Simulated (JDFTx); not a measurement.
## WC: band-structure run

System: WC (Fm-3m, 2 atoms in the cell).
Method: Kohn-Sham DFT of a periodic cell, TASK, SG15-PBE-1.2, no spin polarisation (JDFTx 1.7.0 (patched build)).

The structure derives from a Materials Project entry.

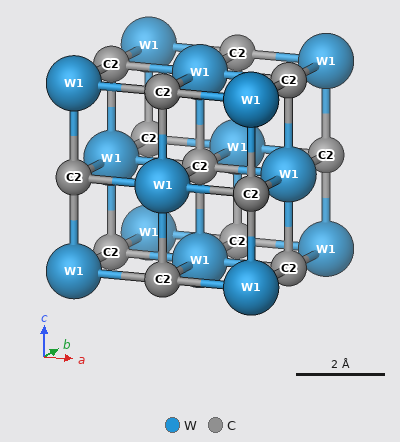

Fig. 1: The input geometry (ball-and-stick view of the cell 4 times as large as that of the calculation, set on its symmetry axes, seen slightly off an axis; atoms are numbered from 1 in the order of the input). An atom can appear more than once, as a periodic image.

**Input**
```
lattice \
    0.0000000000     4.1435722378     4.1435722378 \
    4.1435722378     0.0000000000     4.1435722378 \
    4.1435722378     4.1435722378     0.0000000000
coords-type Cartesian
ion W      0.0000000000     0.0000000000     0.0000000000 1
ion C      4.1435722378     4.1435722378     4.1435722378 1

ion-species pseudo/W.upf
ion-species pseudo/C.upf
elec-cutoff 50 400
elec-ex-corr mgga-x-task lda-c-pw
elec-smearing Fermi 0.0018374661
elec-n-bands 23
electronic-minimize nIterations 30 energyDiffThreshold 1e-06
davidson-band-ratio 1.3
forces-output-coords Cartesian
include path.kpoints
symmetries none
fix-electron-density run.$VAR

dump-name bands.$VAR
dump End Ecomponents EigStats BandEigs Kpoints Forces
```

**File path.kpoints**
```
kpoint +0.0000000000 +0.0000000000 +0.0000000000 0.020000000000
kpoint +0.0714285714 +0.0000000000 +0.0714285714 0.020000000000
kpoint +0.1428571429 +0.0000000000 +0.1428571429 0.020000000000
kpoint +0.2142857143 +0.0000000000 +0.2142857143 0.020000000000
kpoint +0.2857142857 +0.0000000000 +0.2857142857 0.020000000000
kpoint +0.3571428571 +0.0000000000 +0.3571428571 0.020000000000
kpoint +0.4285714286 +0.0000000000 +0.4285714286 0.020000000000
kpoint +0.5000000000 +0.0000000000 +0.5000000000 0.020000000000
kpoint +0.5000000000 +0.0833333333 +0.5833333333 0.020000000000
kpoint +0.5000000000 +0.1666666667 +0.6666666667 0.020000000000
kpoint +0.5000000000 +0.2500000000 +0.7500000000 0.020000000000
kpoint +0.4375000000 +0.3125000000 +0.7500000000 0.020000000000
kpoint +0.3750000000 +0.3750000000 +0.7500000000 0.020000000000
kpoint +0.3281250000 +0.3281250000 +0.6562500000 0.020000000000
kpoint +0.2812500000 +0.2812500000 +0.5625000000 0.020000000000
kpoint +0.2343750000 +0.2343750000 +0.4687500000 0.020000000000
kpoint +0.1875000000 +0.1875000000 +0.3750000000 0.020000000000
kpoint +0.1406250000 +0.1406250000 +0.2812500000 0.020000000000
kpoint +0.0937500000 +0.0937500000 +0.1875000000 0.020000000000
kpoint +0.0468750000 +0.0468750000 +0.0937500000 0.020000000000
kpoint +0.0000000000 +0.0000000000 +0.0000000000 0.020000000000
kpoint +0.0833333333 +0.0833333333 +0.0833333333 0.020000000000
kpoint +0.1666666667 +0.1666666667 +0.1666666667 0.020000000000
kpoint +0.2500000000 +0.2500000000 +0.2500000000 0.020000000000
kpoint +0.3333333333 +0.3333333333 +0.3333333333 0.020000000000
kpoint +0.4166666667 +0.4166666667 +0.4166666667 0.020000000000
kpoint +0.5000000000 +0.5000000000 +0.5000000000 0.020000000000
kpoint +0.5250000000 +0.4500000000 +0.5250000000 0.020000000000
kpoint +0.5500000000 +0.4000000000 +0.5500000000 0.020000000000
kpoint +0.5750000000 +0.3500000000 +0.5750000000 0.020000000000
kpoint +0.6000000000 +0.3000000000 +0.6000000000 0.020000000000
kpoint +0.6250000000 +0.2500000000 +0.6250000000 0.020000000000
kpoint +0.5625000000 +0.2500000000 +0.6875000000 0.020000000000
kpoint +0.5000000000 +0.2500000000 +0.7500000000 0.020000000000
kpoint +0.5000000000 +0.2916666667 +0.7083333333 0.020000000000
kpoint +0.5000000000 +0.3333333333 +0.6666666667 0.020000000000
kpoint +0.5000000000 +0.3750000000 +0.6250000000 0.020000000000
kpoint +0.5000000000 +0.4166666667 +0.5833333333 0.020000000000
kpoint +0.5000000000 +0.4583333333 +0.5416666667 0.020000000000
kpoint +0.5000000000 +0.5000000000 +0.5000000000 0.020000000000
kpoint +0.4791666667 +0.4791666667 +0.5416666667 0.020000000000
kpoint +0.4583333333 +0.4583333333 +0.5833333333 0.020000000000
kpoint +0.4375000000 +0.4375000000 +0.6250000000 0.020000000000
kpoint +0.4166666667 +0.4166666667 +0.6666666667 0.020000000000
kpoint +0.3958333333 +0.3958333333 +0.7083333333 0.020000000000
kpoint +0.3750000000 +0.3750000000 +0.7500000000 0.020000000000
kpoint +0.6250000000 +0.2500000000 +0.6250000000 0.020000000000
kpoint +0.5833333333 +0.1666666667 +0.5833333333 0.020000000000
kpoint +0.5416666667 +0.0833333333 +0.5416666667 0.020000000000
kpoint +0.5000000000 +0.0000000000 +0.5000000000 0.020000000000
```

Hardware: 1 thread of Intel Xeon @ 2.50GHz (Skylake/Cascade Lake), 32 GiB of memory available, shared host.

Launched with:
```bash
jdftx -c 1 -i bands.in -o bands.out
```

**Output**
```
*************** JDFTx 1.7.0 (patched build) ***************

Input parsed successfully to the following command list (including defaults):
[... the input with its defaults ...]

---------- Initializing the Grid ----------
R =
[            0      4.14357      4.14357  ]
[      4.14357            0      4.14357  ]
[      4.14357      4.14357            0  ]
unit cell volume = 142.284
G =
[  -0.758185   0.758185   0.758185  ]
[   0.758185  -0.758185   0.758185  ]
[   0.758185   0.758185  -0.758185  ]
Minimum fftbox size, Smin = [  56  56  56  ]
Chosen fftbox size, S = [  56  56  56  ]

---------- Initializing tighter grid for wavefunction operations ----------
R =
[            0      4.14357      4.14357  ]
[      4.14357            0      4.14357  ]
[      4.14357      4.14357            0  ]
unit cell volume = 142.284
G =
[  -0.758185   0.758185   0.758185  ]
[   0.758185  -0.758185   0.758185  ]
[   0.758185   0.758185  -0.758185  ]
Minimum fftbox size, Smin = [  40  40  40  ]
Chosen fftbox size, S = [  40  40  40  ]

---------- Exchange Correlation functional ----------
Initialized LibXC exchange functional 'TASK exchange of Aschebrock and Kuemmel'
Initialized LibXC correlation functional 'Perdew & Wang'

---------- Setting up pseudopotentials ----------
Width of ionic core gaussian charges (only for fluid interactions / plotting) set to 0

Reading pseudopotential file 'pseudo/W.upf':
  'W' pseudopotential, 'PBE' functional
  Generated using ONCVPSP code by D. R. Hamann
  28 valence electrons, 0 orbitals, 8 projectors, 602 radial grid points, with lMax = 3
  Core radius for overlap checks: 2.72 bohrs.

Reading pseudopotential file 'pseudo/C.upf':
  'C' pseudopotential, 'PBE' functional
  Generated using ONCVPSP code by D. R. Hamann
  4 valence electrons, 0 orbitals, 4 projectors, 602 radial grid points, with lMax = 1
  Core radius for overlap checks: 1.23 bohrs.

Initialized 2 species with 2 total atoms.

Folded 50 k-points by 1x1x1 to 50 k-points.

---------- Setting up k-points, bands, fillings ----------
No reducable k-points.
Computing the number of bands and number of electrons
Calculating initial fillings.
nElectrons:  32.000000   nBands: 23   nStates: 50

----- Setting up reduced wavefunction bases (one per k-point) -----
average nbasis = 2402.720 , ideal nbasis = 2402.723

---------- Setting up ewald sum ----------
Optimum gaussian width for ewald sums = 1.881939 bohr.
Real space sum over 1331 unit cells with max indices [  5  5  5  ]
Reciprocal space sum over 2197 terms with max indices [  6  6  6  ]

---------- Allocating electronic variables ----------
Reading n from file 'run.n' ... done
Reading tau from file 'run.tau' ... done
Initializing wave functions:  (No orbitals for LCAO)  bandwidth-limited random numbers

----------- Band structure minimization -------------
Minimization will be done independently for each quantum number.

---- Minimization of quantum number:     0  [ +0.0000000 +0.0000000 +0.0000000 ]  0.040000000 ----
BandDavidson: Iter:   0  Eband: +1.450486154075888
BandDavidson: Iter:   1  Eband: +0.921378181621352  dEband: -5.291080e-01
BandDavidson: Iter:   2  Eband: +0.635463823126397  dEband: -2.859144e-01
BandDavidson: Iter:   3  Eband: +0.502078444599422  dEband: -1.333854e-01
[... 742 lines of inner loops ...]
BandDavidson: Iter:  10  Eband: +0.472635046735196  dEband: -2.490130e-06
BandDavidson: Iter:  11  Eband: +0.472634528265952  dEband: -5.184692e-07
BandDavidson: Converged (dEband<1.000000e-06)
	FillingsUpdate:  mu: +1.116512203  nElectrons: 32.000000
WARNING: these k-points are no uniform mesh, so that mu and the fillings of partly filled bands are only those of these points: take mu from the calculation that made the density or potential.

Dumping 'bands.eigStats' ...
	eMin: -1.793527 at state 0 ( [ +0.000000 +0.000000 +0.000000 ] spin 0 )
	HOMO: +1.113002 at state 43 ( [ +0.416667 +0.416667 -0.333333 ] spin 0 )
	mu  : +1.116512
	LUMO: +1.118248 at state 19 ( [ +0.046875 +0.046875 +0.093750 ] spin 0 )
	eMax: +2.011561 at state 0 ( [ +0.000000 +0.000000 +0.000000 ] spin 0 )
	HOMO-LUMO gap: +0.005245
	Optical gap  : +0.033084 at state 1 ( [ +0.071429 +0.000000 +0.071429 ] spin 0 )
Done!
```

**Summary**

```tsv
quantity	value
outcome	converged
space group (tolerance 0.01 Å)	Fm-3m (225)
electrons treated	32
gap on the band path	0.00 eV
wall time	1.8 min
peak memory	0.11 GiB
```

**Remarks**

Points of doubt noted for this run: coarse mesh; metagga forces on grid. Spin–orbit coupling is left out, which matters for W. The k-point mesh may be coarse for a cell of this size, so the results may not be converged.
